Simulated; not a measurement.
**SrTiO₃: single-point calculation**

- system: SrTiO₃ (Ibam, 10 atoms in the cell)
- method: DFT PBEsol, scalar-relativistic, plane waves, PAW, no spin polarisation

The structure derives from an entry of the Crystallography Open Database. It belongs to a series of runs on one base structure; here: strain +0.0050 x Voigt [0, 1, 0, 0, 0, 0], atoms carried along.

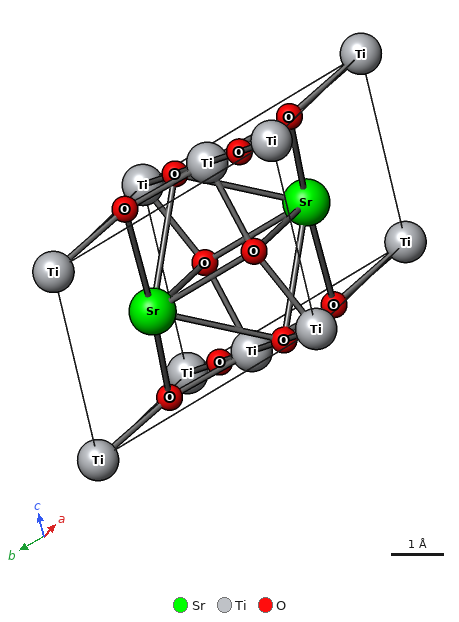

**Figure 1.** The input geometry (ball-and-stick view of the cell of the calculation, seen at an oblique angle). An atom can appear more than once, as a periodic image.

Input file
```yaml
crystal:
  lattice:
    - [-2.7435446834, 2.7572624068, 3.9043133139]
    - [2.7435446834, -2.7572624068, 3.9043133139]
    - [2.7435446834, 2.7572624068, -3.9043133139]
  atoms:
    - { symbol: Sr, position: [0.75, 0.25, 0.5] }
    - { symbol: Sr, position: [0.25, 0.75, 0.5] }
    - { symbol: Ti, position: [0.0, 0.0, 0.0] }
    - { symbol: Ti, position: [0.5, 0.5, 0.0] }
    - { symbol: O, position: [0.25, 0.25, 0.0] }
    - { symbol: O, position: [0.75, 0.75, 0.0] }
    - { symbol: O, position: [0.7253545255, 0.2253545255, 0.950709051] }
    - { symbol: O, position: [0.2253545255, 0.2746454745, 0.5] }
    - { symbol: O, position: [0.2746454745, 0.7746454745, 0.049290949] }
    - { symbol: O, position: [0.7746454745, 0.7253545255, 0.5] }
basis:
  ecutwfc: 420
kpoints:
  mp_grid: { grid: [8, 8, 8] }
hamiltonian:
  xc: pbesol
scf:
  occupations: { method: gaussian, width: 0.05 }
output:
  forces: true
  stress: true
  eigenvalues: true
  write_density: true
  write_potential: true
  elf: true
  volumetric_format: npy
```

Run as:
```bash
dft run input.yaml --threads 2 --pin off --max-ram 5120MiB --backend cpu --events-out ev --progress --plain --runs-dir out
```

The program's output
```
Engine: dft, x86_64-unknown-linux-gnu
Pseudopotentials: kind: paw
Pseudopotential: Sr, paw, valence charge 10, recommended cutoff 420 eV (normal), Sr.paw
Pseudopotential: Ti, paw, valence charge 12, recommended cutoff 420 eV (normal), Ti.paw
Pseudopotential: O, paw, valence charge 6, recommended cutoff 420 eV (normal), O.paw
Functional definition: PBEsol
  exchange = pbesol_x
  correlation = pbesol_c
Crystal: 10 atoms, lattice volume = 118.139 Å³
Basis set: ecut = 420 eV, 2277 PW (Γ), exchange–correlation on 80×80×80 points (8 copies of the dense FFT grid, shifted against one another)
Bands: 50, of which v1, the nominal top of the filled ones, is band 40 counted from 1 (39 counted from 0)
Symmetry: 8 space group operations
Space group: Ibam (ITA 72), of the structure as read, at distance tolerance 4.9e-5 Å
k-points: 95 of 512
Non-local potential: Sr, projectors of the file, l = 0: 3, l = 1: 2, l = 2: 2
Non-local potential: Ti, projectors of the file, l = 0: 3, l = 1: 2, l = 2: 3, l = 3: 1
Non-local potential: O, projectors of the file, l = 0: 2, l = 1: 2, l = 2: 1
PAW form: soft (Blöchl's): semilocal exchange-correlation on the pseudo side does not see the compensation charge
PAW frozen core: Sr, regenerated for the run's functional, and the local potential with it (the file was generated under x = pbe(κ = 0.804, μ = 0.2195149727645171), c = pbe(β = 0.06672455060314922))
PAW frozen core: Ti, regenerated for the run's functional, and the local potential with it (the file was generated under x = pbe(κ = 0.804, μ = 0.2195149727645171), c = pbe(β = 0.06672455060314922))
PAW frozen core: O, regenerated for the run's functional, and the local potential with it (the file was generated under x = pbe(κ = 0.804, μ = 0.2195149727645171), c = pbe(β = 0.06672455060314922))
PAW one-centre angular grid: Sr, 110 points (default); XC on 64 Gauss nodes
PAW one-centre angular grid: Ti, 590 points (default); XC on 64 Gauss nodes
PAW one-centre angular grid: O, 110 points (default); XC on 64 Gauss nodes
Initial density: superposition of atomic densities (neutral atoms: chi_scale 0, normalization atom), corrected by the library's trained network
Initial wavefunctions: pseudopotential atomic-orbital guess
Functional: x = pbesol(κ = 0.804, μ = 0.12345679012345678), c = pbesol(β = 0.046)
SCF iter   1: F=—  HF=-15314.561723 eV  |F-HF|=—  |Δ(HF+E_count)|=         —  Δρ=1.71e-2  dr2=2.93e-1  ethr=1.77e-3  ⟨swp⟩=8.7  Hψ=22731  notcnv=0  defer=29
preconditioner: auto → Resta (q_TF=auto, 2.557 Å⁻¹)  ε∞=5.8  [insulator: Δε(μ)=1.762 eV  Ē_g=12.071 eV  σ=0.050 eV  W_gap=1.00  n_scr=26 (ndim 8)  ℏωp=26.5 eV  f_vac=0.000  D(μ)=0.00/eV (n_scr^D=0)  ε∞_Penn≈5.8]
SCF iter   2: F=—  HF=-15314.501719 eV  |F-HF|=—  |Δ(HF+E_count)|=   6.00e-2  Δρ=4.33e-3  dr2=2.49e-2  ethr=3.66e-4  ⟨swp⟩=2.0  Hψ=7878  notcnv=0  defer=276
SCF iter   3: F=—  HF=-15314.497776 eV  |F-HF|=—  |Δ(HF+E_count)|=   3.94e-3  Δρ=1.30e-3  dr2=2.00e-3  ethr=3.11e-5  ⟨swp⟩=2.0  Hψ=5932  notcnv=0  defer=276
SCF iter   4: F=—  HF=-15314.497555 eV  |F-HF|=—  |Δ(HF+E_count)|=   2.20e-4  Δρ=1.21e-4  dr2=1.02e-5  ethr=2.51e-6  ⟨swp⟩=2.1  Hψ=5450  notcnv=0  defer=276
SCF iter   5: F=—  HF=-15314.497557 eV  |F-HF|=—  |Δ(HF+E_count)|=   2.11e-6  Δρ=3.28e-5  dr2=8.81e-7  ethr=1.27e-8  ⟨swp⟩=2.6  Hψ=7457  notcnv=0  defer=276
SCF iter   6: F=—  HF=-15314.497559 eV  |F-HF|=—  |Δ(HF+E_count)|=   1.08e-6  Δρ=1.13e-5  dr2=1.38e-7  ethr=1.25e-10  ⟨swp⟩=17.6  Hψ=40815  notcnv=0
SCF iter   7: F=-15314.497559 eV  HF=-15314.497559 eV  |F-HF|=1.17e-9  |Δ(HF+E_count)|=   3.76e-8  Δρ=2.96e-6  dr2=1.25e-8  ethr=1.25e-10  ⟨swp⟩=9.0  Hψ=30058  notcnv=0
SCF 1 converged in 7 iterations: F = -15314.497559 eV  dr2 = 1.25e-8
  greatest PAW one-centre occupation: 0.999 electrons in one spin orbital (limit 2), on the Ti atom at site 3 (counted from 0), in its partial waves of l = 0
```

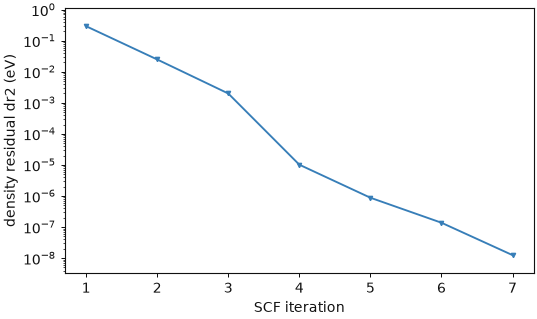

**Figure 2.** Convergence of the self-consistent field: density residual dr2 against the SCF iteration. The residual falls at every step.

```
SCF converged after 7 iterations
Free energy (F): -15314.497559 eV
Harris-Foulkes:  -15314.497559 eV  (|F-HF|=1.17e-9)
Internal energy: -15314.497559 eV  (E = F + TS)
E sigma→0 (E₀):  -15314.497559 eV
Fermi energy:    10.824591 eV
--- Per-component energies (eV) ---
  E_band       = -408.108542
  E_kinetic    = 2091.428526
  E_local      = -4722.298303  (includes V_loc(G=0)·N_el)
  E_nonlocal   = 703.057685
  E_hartree    = 1643.422437
  E_xc         = -981.858461
  E_vxc        = -1137.788404  (∫ρ·V_xc dr)
  E_paw        = -8242.192011  (= ΣΔE_a)
  E_vpaw       = -629.371180  (= ΣTr[D̂ρ^β])
  E_aug_tail   = 0.015020  (compensation charges beyond the density's cutoff)
  E_ewald      = -5806.831642
  E_core_change = 0.759191  (= ΣΔE_core)
  E_smearing   = -0.000000  (= −TS)
  E_closure    = 0.000000  (closes the sum)
  Σ components = -15314.497559   (vs F -15314.497559, Δ=0.00e0)
--- Forces (eV/Å), atoms counted from 1 ---
  atom   1  Sr     0.00000000     0.00000000     0.00000000
  atom   2  Sr    -0.00000000     0.00000000     0.00000000
  atom   3  Ti     0.00000000     0.00000000    -0.00000000
  atom   4  Ti     0.00000000     0.00000000     0.00000000
  atom   5  O      0.00000000     0.00000000     0.00000000
  atom   6  O     -0.00000000     0.00000000     0.00000000
  atom   7  O      0.00399322     0.00806801     0.00000000
  atom   8  O     -0.00399322     0.00806801     0.00000000
  atom   9  O     -0.00399322    -0.00806801     0.00000000
  atom  10  O      0.00399322    -0.00806801     0.00000000
  max |Σ_I F_I| component: 1.73e-18 eV/Å
--- Stress (GPa, compression-positive) ---
       -0.529326       0.000000       0.000000
        0.000000      -1.652986       0.000000
        0.000000       0.000000      -0.519706
  P = ⅓ Tr σ = -0.9007 GPa (-9.007 kbar)
--- Band table (eV; the first three rows and the last of 95) ---
  k-point 0: bands = ["-46.2017", "-46.1975", "-22.6498", "-22.6456", "-22.6430", "-22.5837", "-22.5787", "-22.5753", "-22.5051", "-22.4371", "-7.4231", "-6.5624", "-6.4371", "-6.0952", "-6.0820", "-6.0653", "-4.8474", "-4.8451", "-4.6550", "-4.5420", "-4.5012", "-4.4948", "5.2707", "5.7502", "5.7503", "6.1906", "6.1935", "6.2118", "7.1026", "7.1064", "7.1221", "8.7018", "8.7339", "8.7520", "9.5612", "9.5734", "9.5871", "9.6924", "9.8370", "9.8414", "11.7993", "11.8127", "11.8201", "14.0275", "14.3422", "14.4023", "14.4119", "14.6924", "15.2877", "15.6259"]
  k-point 1: bands = ["-46.2015", "-46.1977", "-22.6503", "-22.6452", "-22.6335", "-22.6086", "-22.5832", "-22.5765", "-22.4803", "-22.4401", "-7.4307", "-6.5641", "-6.4330", "-6.1985", "-6.1652", "-6.1595", "-4.7897", "-4.7164", "-4.5446", "-4.5345", "-4.4942", "-4.4010", "5.3486", "5.7461", "5.9838", "6.0572", "6.2732", "6.2777", "6.8996", "7.0925", "7.1023", "8.4972", "8.5454", "8.5734", "9.0937", "9.4688", "9.4712", "9.5958", "9.6608", "9.8481", "11.8223", "12.1451", "12.1689", "14.0755", "14.2752", "14.3770", "14.4379", "14.8540", "15.5524", "15.8960"]
  k-point 2: bands = ["-46.2010", "-46.1982", "-22.6603", "-22.6518", "-22.6455", "-22.6077", "-22.5821", "-22.5754", "-22.4473", "-22.4462", "-7.4985", "-6.5534", "-6.4502", "-6.3963", "-6.3532", "-6.2560", "-4.6490", "-4.5161", "-4.4826", "-4.4550", "-4.3126", "-4.1925", "5.3795", "5.7130", "5.7367", "6.3213", "6.4986", "6.5619", "6.7438", "7.0622", "7.0983", "8.0720", "8.1252", "8.1880", "8.2806", "9.1996", "9.2358", "9.3196", "9.3237", "9.8390", "11.8670", "12.8395", "12.8668", "13.9015", "14.0197", "14.3047", "14.4297", "15.5873", "16.2354", "16.5700"]
  k-point 94: bands = ["-46.2004", "-46.1989", "-22.7179", "-22.6496", "-22.6470", "-22.5774", "-22.5755", "-22.5722", "-22.4578", "-22.4160", "-7.6849", "-6.7837", "-6.5503", "-6.5372", "-6.3850", "-6.0995", "-4.5058", "-4.4995", "-4.4259", "-4.1384", "-4.1355", "-3.8792", "5.2274", "5.4121", "5.5659", "5.7386", "7.0063", "7.0219", "7.0447", "7.0582", "7.4212", "7.5552", "7.5621", "7.9553", "8.1814", "8.3702", "8.3760", "9.2188", "9.2641", "9.7770", "11.9770", "13.6105", "13.6122", "13.8327", "13.8383", "13.9175", "14.5872", "15.2732", "16.5307", "17.1262"]
```

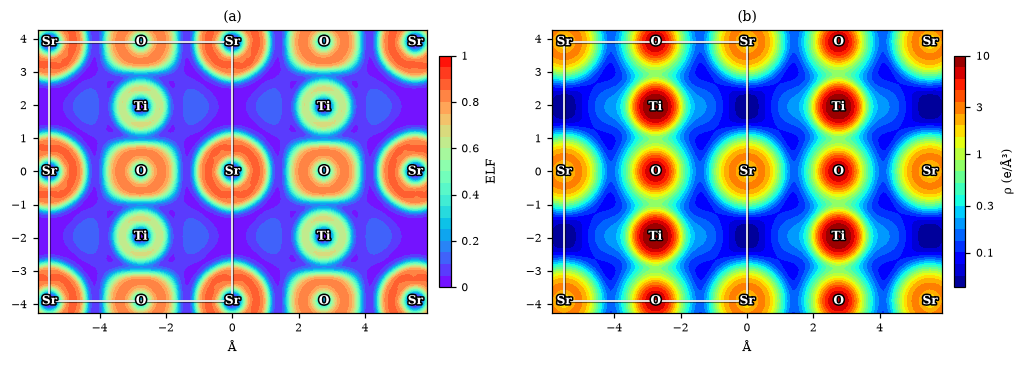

**Figure 3.** (a) electron localisation function; (b) valence charge density (pseudo) on the (100) plane of the conventional cell. Ti–O (1.95 Å): the density is about 0.71 e/Å³ at the midpoint; the ELF is about 0.20 at the midpoint. Sr–O (2.76 Å): ρ is about 0.15 e/Å³ halfway; the ELF is about 0.05 at the midpoint, which marks a contact without a shared pair. Away from the nuclei the density in this plane falls to 0.04 e/Å³ at its lowest. The strong features right at Sr and Ti lie inside the PAW spheres (semicore, d or f shells) and say nothing about bonding. The fields are those of the smooth PAW valence density.

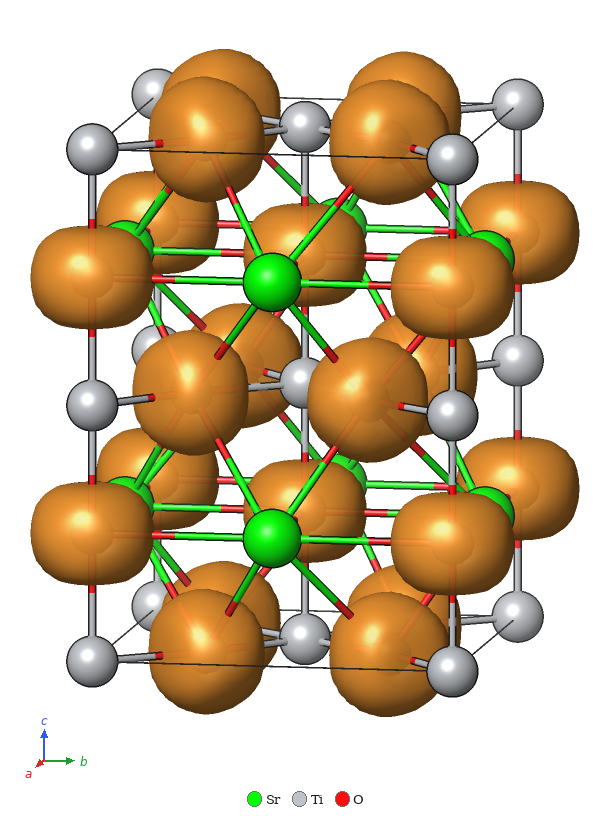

**Figure 4.** Isosurface of the electron localisation function at 0.65 (orange), seen slightly off an axis. Only the valence region is drawn (cores and ρ < 0.01 e/Å³ removed). Sticks mark near contacts. The outline is the cell set on symmetry axes. Profiles from the grid: Ti–O (1.95 Å): the ELF is about 0.20 at the midpoint.

Summary

```json
{"quantity": "outcome", "value": "converged"}
{"quantity": "space group (tolerance 0.01 Å)", "value": "Ibam (72)"}
{"quantity": "electrons treated", "value": "80"}
{"quantity": "free energy", "value": "−15314.4976 eV"}
{"quantity": "Fermi energy", "value": "10.825 eV"}
{"quantity": "gap on the k-point mesh", "value": "1.95 eV"}
{"quantity": "pressure", "value": "−0.90 GPa"}
{"quantity": "largest force (length of the vector)", "value": "0.009 eV/Å"}
{"quantity": "hardware", "value": "2 threads of Intel Xeon @ 2.50GHz (Skylake/Cascade Lake), 189 GiB of memory available, shared host"}
{"quantity": "wall time", "value": "51 s (CPU time 94 s)"}
{"quantity": "peak memory", "value": "0.7 GiB"}
```
